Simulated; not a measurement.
## Geometry relaxation, with input and output: Ba$_{7}$HfTi$_{8}$O$_{24}$ (part 3 of 4)

Continued. System: Ba$_{7}$HfTi$_{8}$O$_{24}$ (defect cell, 40 atoms in the cell). Method: DFT PBE, scalar-relativistic, plane waves, PAW, spin-polarised; cutoff 420 eV, 2×2×2 k-mesh, Gaussian smearing of 0.05 eV, collinear spins. The structure derives from an entry of the Crystallography Open Database.

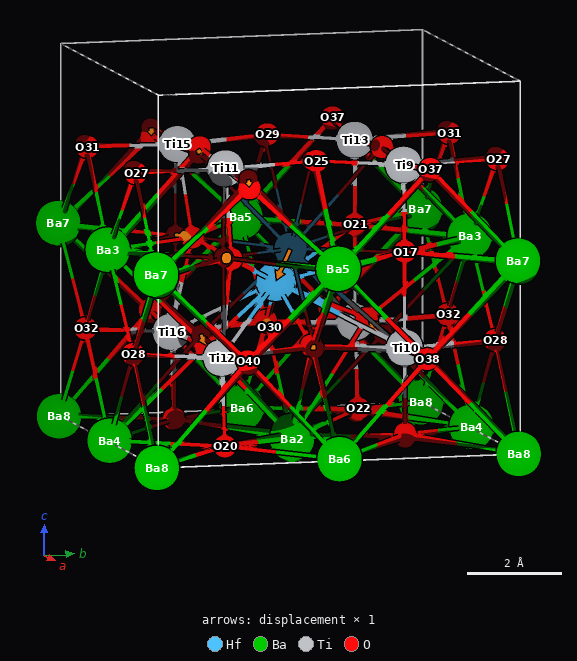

Figure 1. Start (faint) and end (solid) with the displacements as orange arrows, at true length (ball-and-stick view of the cell of the calculation (origin shifted), seen slightly off an axis). The atom that moves furthest is Hf1 (0.77 Å). By element the largest moves are Hf 0.77 Å, O 0.48 Å, Ba 0.13 Å, Ti 0.10 Å. The lattice vectors keep their values. Distances before and after: Hf1–O33 2.913 → 3.668 Å, Hf1–O25 2.897 → 3.525 Å, Hf1–O36 2.656 → 2.036 Å, Hf1–O29 2.933 → 3.542 Å. Among the angles that change: Hf1–O23–Ti15 92.6° → 121.9°, Hf1–O34–Ba3 92.1° → 120.0°, Ti15–O23–Ti16 178.6° → 152.8°. The energy falls by 82.8 meV per atom in 16 geometry steps. The largest force component goes from 1.3 to 0.029 eV/Å. The line search rejected the trial steps at points 6, 12 (counted from 0) and went back. (Atoms are counted from 1 in the order of the input.)

```
SCF converged after 12 iterations
Magnetization: -0.0003 μB (167.9999 up, 168.0001 down)
Absolute magnetization: 0.0006 μB (∫|ρ↑−ρ↓|, with the PAW one-centre terms)
Spin contamination: 0.0000 ħ² per cell (⟨S²⟩ above its minimum at these occupations)
Per-site moments (μB) at R_I (Å): [(-2.788459939741958e-8, 0.840048575713036), (-2.870621368382322e-7, 1.0898927219564944), (-4.585741400698777e-7, 1.141662609136995), (-2.8711221689003133e-7, 1.1038532505098098), (-2.590964888698508e-7, 1.1026348469563438), (-4.060945491469316e-7, 1.1247643804262208), (-3.450860526772346e-7, 1.1256673238888746), (-4.389065421897745e-7, 1.1019664405147798), (-6.2153879665679e-5, 0.7676527121261999), (-7.112531654507794e-5, 0.7732672535226952), (-7.036788450274023e-5, 0.8076841339738801), (-5.551738325029986e-5, 0.7870232322596807), (1.3020668730899175e-5, 0.7604300688365913), (2.2407463395464193e-5, 0.7648800979327259), (1.7030232707065895e-5, 0.8083787314168225), (2.0126800798551948e-5, 0.7778766188349899), (6.116203501988747e-6, 0.7676527121261999), (4.312367944225665e-6, 0.7732672535226952), (1.941418031223802e-6, 0.8452945419859778), (5.129346295517121e-6, 0.7870232322596807), (-1.580847687544183e-6, 0.7604300688365913), (-1.1749040067463568e-6, 0.7648800979327259), (-5.348961698714408e-7, 0.8317686104586656), (-1.5091301700243457e-6, 0.7778766188349899), (5.462808252943247e-6, 0.8030453089321422), (1.3862740132485093e-6, 0.8356231761959898), (5.59370600545184e-6, 0.8233881061947228), (5.1152010121419e-6, 0.7973480093408901), (-9.572434974773935e-7, 0.7960230220379315), (-6.983022399896796e-7, 0.8330313102500468), (-1.0823478971358721e-6, 0.8150557788620016), (-2.0283182842565074e-6, 0.7944017168134184), (1.4954217953609261e-6, 0.8159248946957796), (1.4089049035447272e-6, 0.8530176271205946), (1.3955012450532358e-6, 0.8076841339738801), (7.108224878501344e-7, 0.840048575713036), (1.367954404141066e-6, 0.8384181199543641), (1.4204796759516602e-6, 0.8161657054520226), (1.2075054700244712e-6, 0.8468550932486834), (9.014178540262174e-7, 0.80294922077382)]
Free energy (F): -91046.753741 eV
Harris-Foulkes:  -91046.753741 eV  (|F-HF|=3.39e-8)
Internal energy: -91046.743226 eV  (E = F + TS)
E sigma→0 (E₀):  -91046.748484 eV
Entropy (-TS):   -0.010515 eV (-0.263 meV/atom)
Fermi energy:    12.890714 eV
--- Per-component energies (eV) ---
  E_band       = -1265.015288
  E_kinetic    = 8011.756430
  E_local      = -24608.906872  (includes V_loc(G=0)·N_el)
  E_nonlocal   = 336.093232
  E_hartree    = 10252.577403
  E_xc         = -4059.289785
  E_vxc        = -4494.018015  (∫ρ·V_xc dr)
  E_paw        = -55661.282873  (= ΣΔE_a)
  E_vpaw       = -1015.155720  (= ΣTr[D̂ρ^β])
  E_aug_tail   = 0.059538  (compensation charges beyond the density's cutoff)
  E_ewald      = -25317.750299
  E_smearing   = -0.010515  (= −TS)
  E_closure    = -0.000000  (closes the sum)
  Σ components = -91046.753741   (vs F -91046.753741, Δ=0.00e0)
--- Forces (eV/Å), atoms counted from 1 ---
  atom   1  Hf     0.00345860     0.00176828     0.00529749
  atom   2  Ba    -0.00640911     0.01127465    -0.00507527
  atom   3  Ba     0.00801638    -0.00975639     0.00020538
  atom   4  Ba    -0.00270777    -0.00944215     0.00464336
  atom   5  Ba     0.00031243     0.00788539    -0.00105897
  atom   6  Ba    -0.00023933     0.00675045     0.00569143
  atom   7  Ba    -0.00457594    -0.00844344     0.00091355
  atom   8  Ba    -0.00315530    -0.01099493    -0.00142299
  atom   9  Ti     0.01579991     0.01540818     0.02498571
  atom  10  Ti    -0.02317848     0.01321145     0.01933390
  atom  11  Ti     0.00202357     0.00003873    -0.00899373
  atom  12  Ti    -0.00283654     0.01245057    -0.02307287
  atom  13  Ti    -0.00674446     0.00558490     0.01816732
  atom  14  Ti    -0.00050053    -0.00258491     0.02873055
  atom  15  Ti     0.01936447    -0.00940210     0.00050470
  atom  16  Ti     0.00542065     0.01286015    -0.00659479
  atom  17  O      0.00058868    -0.00160357    -0.01081366
  atom  18  O      0.01155057    -0.00638289    -0.02927541
  atom  19  O      0.00094185    -0.00479661     0.01687904
  atom  20  O      0.00119074    -0.00270840    -0.00367873
  atom  21  O      0.00223027     0.00082138    -0.01282874
  atom  22  O      0.00270277     0.00466300    -0.01634537
  atom  23  O     -0.01256780     0.00763210     0.00784007
  atom  24  O     -0.00547518     0.00577216    -0.00736437
  atom  25  O     -0.01309896    -0.00949213    -0.00849662
  atom  26  O     -0.00029547    -0.00640427    -0.00041372
  atom  27  O     -0.00804228     0.00498633    -0.00142911
  atom  28  O      0.00650586     0.01023466     0.00747298
  atom  29  O     -0.00134264    -0.01128764     0.00175190
  atom  30  O      0.00651065    -0.00181615    -0.00786509
  atom  31  O     -0.00124413     0.00792216    -0.00387572
  atom  32  O      0.00852272    -0.00078548     0.00032314
  atom  33  O      0.00208929    -0.00617441    -0.00479598
  atom  34  O      0.00550397    -0.00979355     0.00332610
  atom  35  O     -0.00159068     0.00191897     0.00177358
  atom  36  O     -0.00065682    -0.00582863     0.01486287
  atom  37  O     -0.00440383    -0.00540723    -0.00863135
  atom  38  O     -0.00090968    -0.00308017    -0.01063930
  atom  39  O      0.00178414     0.00487970    -0.00116780
  atom  40  O     -0.00455043    -0.00992895     0.01115422
  max |Σ_I F_I| component: 5.08e-5 eV/Å
--- Relaxed structure (17 steps of the walk, 15 accepted, 0 SCFs on fresh bases) ---
  F+E_penalty+E_count = -91046.75374142 eV   max|allowed force component| = 2.928e-2 eV/Å
  atoms:
    - { symbol: Hf, position: [0.0005324266260350669, -0.04002679498247058, -0.09341298808598826] }
    - { symbol: Ba, position: [0.0004948429568430116, 0.005487179877401911, 0.4841522800289513] }
    - { symbol: Ba, position: [0.0005090675107307822, 0.49620246532684087, 0.00988764799928467] }
    - { symbol: Ba, position: [0.0007240932820655209, 0.5012663919256399, 0.4973374216790336] }
    - { symbol: Ba, position: [0.49925969244072593, -0.001676925489048259, 0.00894567377753954] }
    - { symbol: Ba, position: [0.49927377843457016, 0.0018212459767556115, 0.49809723069605805] }
    - { symbol: Ba, position: [0.499431496748737, 0.49471106973192724, 0.012015301231244651] }
    - { symbol: Ba, position: [0.4995321280933417, 0.4967715548876387, 0.4936756961256511] }
    - { symbol: Ti, position: [0.2471268088035486, 0.24657278707926447, 0.24389337049308166] }
    - { symbol: Ti, position: [0.25275173992684546, 0.24801345355249466, 0.7537950580803828] }
    - { symbol: Ti, position: [0.24365692006721323, 0.7555375933975811, 0.2521086987446387] }
    - { symbol: Ti, position: [0.25790110386973747, 0.7408223439857727, 0.7461631103434547] }
    - { symbol: Ti, position: [0.7528558061127061, 0.2451717022198624, 0.24248507169830993] }
    - { symbol: Ti, position: [0.7478374871693284, 0.24742713825737536, 0.7526431912719614] }
    - { symbol: Ti, position: [0.7564442945846703, 0.7544247114602831, 0.24971070653184574] }
    - { symbol: Ti, position: [0.7420966245175891, 0.7404069334314249, 0.7445945562310626] }
    - { symbol: O, position: [0.258380165614399, 0.247088734368762, 0.01258512559570483] }
    - { symbol: O, position: [0.24034506758208327, 0.2529619377447328, 0.5209006426474299] }
    - { symbol: O, position: [0.20164717362869822, 0.7829924720829892, 0.0020479571645709922] }
    - { symbol: O, position: [0.2626508610428782, 0.7490300510889099, 0.5089273702025137] }
    - { symbol: O, position: [0.7411517792870819, 0.2482963891187812, 0.013401200597300223] }
    - { symbol: O, position: [0.7595607764058646, 0.25332979109507897, 0.5222699200335043] }
    - { symbol: O, position: [0.7989355120174813, 0.7840010401851156, 0.0041383424520060165] }
    - { symbol: O, position: [0.7372985695484086, 0.7501451970248758, 0.5101793343082556] }
    - { symbol: O, position: [0.25247996212148865, 0.004097042157117254, 0.26381701626860704] }
    - { symbol: O, position: [0.23221216074139553, -0.004087977710801138, 0.7659602420631749] }
    - { symbol: O, position: [0.2491379846176543, 0.506091077568988, 0.24918398161407768] }
    - { symbol: O, position: [0.2436385491153131, 0.5002376344667966, 0.7634606567206883] }
    - { symbol: O, position: [0.7472754857901186, 0.005101184300527849, 0.26534794256716876] }
    - { symbol: O, position: [0.7672413122186605, -0.003769311108160768, 0.7684770040414295] }
    - { symbol: O, position: [0.7507980936520333, 0.5074914103335114, 0.25044648943846726] }
    - { symbol: O, position: [0.7559029998747031, 0.5009315778223896, 0.7649129770309685] }
    - { symbol: O, position: [-0.0004615493141910897, 0.25415057804356045, 0.25676280634671544] }
    - { symbol: O, position: [-0.00031216142949476303, 0.21214802957296047, 0.7988081831948367] }
    - { symbol: O, position: [4.604592805427299e-5, 0.7504777360295737, 0.2751994934991651] }
    - { symbol: O, position: [-0.00033721648913936876, 0.7670495756963468, 0.7412457642371496] }
    - { symbol: O, position: [0.5001018987678387, 0.2522073130753734, 0.2673120225592112] }
    - { symbol: O, position: [0.5000180394784935, 0.2435602651917441, 0.7575595566650041] }
    - { symbol: O, position: [0.5002809157485365, 0.7525738005252831, 0.23433005622510997] }
    - { symbol: O, position: [0.4999377304069499, 0.7474070244867974, 0.7702291477804292] }
--- Löwdin populations: 40 sites ---
  site symbol       q [e]    m [muB]
     0     Hf     24.5565     0.0000
     1     Ba      8.2131    -0.0000
     2     Ba      8.2273    -0.0000
     3     Ba      8.2224    -0.0000
     4     Ba      8.2270    -0.0000
     5     Ba      8.2222    -0.0000
     6     Ba      8.2209    -0.0000
     7     Ba      8.2223    -0.0000
     8     Ti     10.8425    -0.0001
     9     Ti     10.8250    -0.0001
    10     Ti     10.8404    -0.0001
    11     Ti     10.8475    -0.0001
    12     Ti     10.8367     0.0000
    13     Ti     10.8188     0.0000
    14     Ti     10.8316     0.0000
    15     Ti     10.8430     0.0000
    16      O      6.8205     0.0000
    17      O      6.8881     0.0000
    18      O      6.8371     0.0000
    19      O      6.8607     0.0000
    20      O      6.8127    -0.0000
    21      O      6.8739    -0.0000
    22      O      6.8311    -0.0000
    23      O      6.8525    -0.0000
    24      O      6.8518     0.0000
    25      O      6.7944     0.0000
    26      O      6.9318     0.0000
    27      O      6.8610     0.0000
    28      O      6.8501    -0.0000
    29      O      6.7925    -0.0000
    30      O      6.9268    -0.0000
    31      O      6.8599    -0.0000
    32      O      6.8667     0.0000
    33      O      6.7987     0.0000
    34      O      6.8380     0.0000
    35      O      6.7592     0.0000
    36      O      6.9364     0.0000
    37      O      6.8614     0.0000
    38      O      6.9453     0.0000
    39      O      6.8395     0.0000
  spilling = 0.008074 (of n_electrons = 336.000000)
settings of this run that can trade accuracy for cost: output.eigenvalues: false. Do not mix this run's numbers with those of runs without the same settings; the input reference describes each key
```

Trajectory as extended XYZ (Å, eV, eV/Å), 3 of the 17 frames kept, from step=1 to step=17:
```
40
Lattice="7.9996 0.0000 0.0000 0.0000 7.9996 0.0000 0.0000 0.0000 8.0360" Properties=species:S:1:pos:R:3:forces:R:3 step=1 energy=-91043.44081
Hf    0.0135    0.0049   -0.0511    0.3063  -0.5782  -0.7575
Ba    0.0000    0.0000    4.0180    0.0001   0.0053  -0.0469
Ba    0.0000    3.9998    0.0000   -0.0172  -0.0067   0.1790
Ba    0.0000    3.9998    4.0180    0.0287  -0.0471  -0.0203
Ba    3.9998    0.0000    0.0000    0.0425  -0.0016   0.0974
Ba    3.9998    0.0000    4.0180   -0.0237   0.0492   0.0038
Ba    3.9998    3.9998    0.0000    0.0131  -0.0135   0.0310
Ba    3.9998    3.9998    4.0180   -0.0015  -0.0680   0.0563
Ti    1.9999    1.9999    1.9688    0.2161   0.2495   0.8116
Ti    1.9999    1.9999    5.9868    0.6266   0.5002  -0.1580
Ti    1.9999    5.9997    1.9688   -0.0777  -0.2670   0.6453
Ti    1.9999    5.9997    5.9868    0.4838  -0.5086  -0.1289
Ti    5.9997    1.9999    1.9688   -0.2853   0.2662   0.6090
Ti    5.9997    1.9999    5.9868   -0.5501   0.5918   0.1050
Ti    5.9997    5.9997    1.9688    0.0022  -0.3028   0.3913
Ti    5.9997    5.9997    5.9868   -0.4523  -0.5264   0.2262
O     2.0222    1.9547    0.0823   -0.9670  -0.6805  -0.2605
O     1.9999    1.9999    4.0943   -0.0316  -0.1368   0.0720
O     1.9194    6.0069    0.1023   -0.1860   0.9175  -0.6793
O     1.9999    5.9997    4.0943   -0.1729   0.0418   0.6120
O     5.9367    2.0151    0.0597    1.1566  -0.7781   0.0099
O     5.9997    1.9999    4.0943    0.1565  -0.0901  -0.0890
O     6.0238    5.9980    0.0519    0.5671   0.8660   0.1835
O     5.9997    5.9997    4.0943    0.2687   0.1217   0.1847
O     1.9303   -0.0457    2.1201   -0.1321   0.6300  -1.0240
O     2.0014    0.0034    6.1100   -1.0710  -0.1123   0.8037
O     1.9999    3.9998    2.0773    0.0662  -0.3789  -0.2828
O     1.9999    3.9998    6.0953   -0.0587   0.1900  -0.0104
O     5.9989   -0.0227    2.0804    0.7082   0.2358  -0.9061
O     6.0071    0.0359    6.0916    1.0838  -0.4282   0.8220
O     5.9997    3.9998    2.0773    0.0789  -0.0737  -0.3134
O     5.9997    3.9998    6.0953    0.1859   0.2610  -0.2058
O     0.0219    1.9959    2.0758   -0.4024  -0.6138  -0.9467
O     0.0469    2.0397    6.0845   -0.6485  -1.1601   0.9037
O     0.0467    5.9623    2.0642   -0.9176   0.6162  -0.4351
O     0.0164    6.0217    6.2174   -0.2523   1.2698   0.2574
O     3.9998    1.9999    2.0773   -0.0155  -0.2198  -0.2287
O     3.9998    1.9999    6.0953    0.0700  -0.1019  -0.2032
O     3.9998    5.9997    2.0773    0.2008   0.0856  -0.3224
O     3.9998    5.9997    6.0953    0.0017   0.1964   0.0142
40
Lattice="7.9996 0.0000 0.0000 0.0000 7.9996 0.0000 0.0000 0.0000 8.0360" Properties=species:S:1:pos:R:3:forces:R:3 step=9 energy=-91046.70953
Hf    0.1696   -0.1733   -0.7801    0.0138  -0.0162   0.0371
Ba   -0.0231    0.0219    3.8726    0.0374  -0.0351   0.0005
Ba    0.0090    3.9906    0.0800   -0.0019   0.0025  -0.0049
Ba   -0.0105    4.0099    3.9938    0.0205   0.0114  -0.0046
Ba    4.0079   -0.0108    0.0799   -0.0019   0.0036  -0.0063
Ba    3.9895    0.0086    3.9940   -0.0133  -0.0168  -0.0040
Ba    4.0201    3.9789    0.0999   -0.0062   0.0041  -0.0003
Ba    4.0119    3.9871    3.9597   -0.0091   0.0071   0.0001
Ti    1.9710    1.9627    1.9690    0.0044  -0.0047  -0.0103
Ti    2.0556    2.0378    6.0298    0.0011  -0.0183   0.0075
Ti    1.9588    6.0395    2.0274   -0.0487   0.0480   0.0174
Ti    2.0747    5.9234    5.9928   -0.0434   0.0457  -0.0193
Ti    6.0229    1.9757    1.9386    0.0089  -0.0079   0.0573
Ti    5.9975    2.0010    6.0445    0.0181  -0.0211   0.0908
Ti    6.0357    6.0280    1.9707    0.0052  -0.0061  -0.0158
Ti    5.9601    5.9424    6.0306    0.0183   0.0009   0.0029
O     1.9811    1.8740    0.0749   -0.0069   0.0032  -0.0021
O     1.9519    2.0620    4.1526   -0.0080  -0.0024  -0.0240
O     1.6712    6.3270    0.0100    0.0213  -0.0228   0.0572
O     2.0389    5.9609    4.0859    0.0194  -0.0210   0.0188
O     5.9564    2.0413    0.1106   -0.0140   0.0133  -0.0692
O     6.0493    1.9502    4.2041   -0.0125   0.0122  -0.0593
O     6.1270    6.0199    0.0732   -0.0021   0.0086   0.0003
O     5.9361    6.0456    4.1506    0.0026   0.0084  -0.0227
O     2.0059    0.0258    2.1495   -0.0014  -0.0094  -0.0120
O     1.8528   -0.0120    6.0715    0.0146   0.0107  -0.0235
O     1.9861    4.0403    1.9548   -0.0010  -0.0219  -0.0067
O     1.9865    4.0073    6.1539    0.0039   0.0009  -0.0025
O     5.9721    0.0131    2.0750    0.0079   0.0070   0.0143
O     6.2267   -0.0265    6.3319   -0.0248   0.0017   0.0010
O     5.9927    4.0117    2.1042   -0.0026   0.0116   0.0019
O     6.0544    3.9909    6.1015   -0.0095  -0.0110   0.0038
O    -0.0137    2.0265    2.0756   -0.0090  -0.0074   0.0120
O     0.0253    1.7710    6.3355   -0.0031   0.0247  -0.0008
O    -0.0261    5.9932    2.1491    0.0065   0.0020  -0.0101
O     0.0111    6.1449    6.0692   -0.0121  -0.0129  -0.0211
O     3.9869    2.0063    2.1062   -0.0096   0.0019   0.0007
O     4.0074    1.9441    6.1016    0.0126   0.0096   0.0020
O     3.9588    6.0124    1.9535    0.0239   0.0018  -0.0053
O     3.9912    6.0118    6.1533    0.0003  -0.0060  -0.0008
```

Time and hardware: the run behind this (40 atoms in its input) needed 11 min of wall time on 4 threads of Intel Xeon Platinum 8488C (Sapphire Rapids), with a peak memory of 3.4 GiB. The command was `dft run input.yaml --threads 4 --pin off --max-ram 10240MiB --backend cpu --events-out ev --progress --plain --runs-dir out`. The host was shared, and the program was a development build.
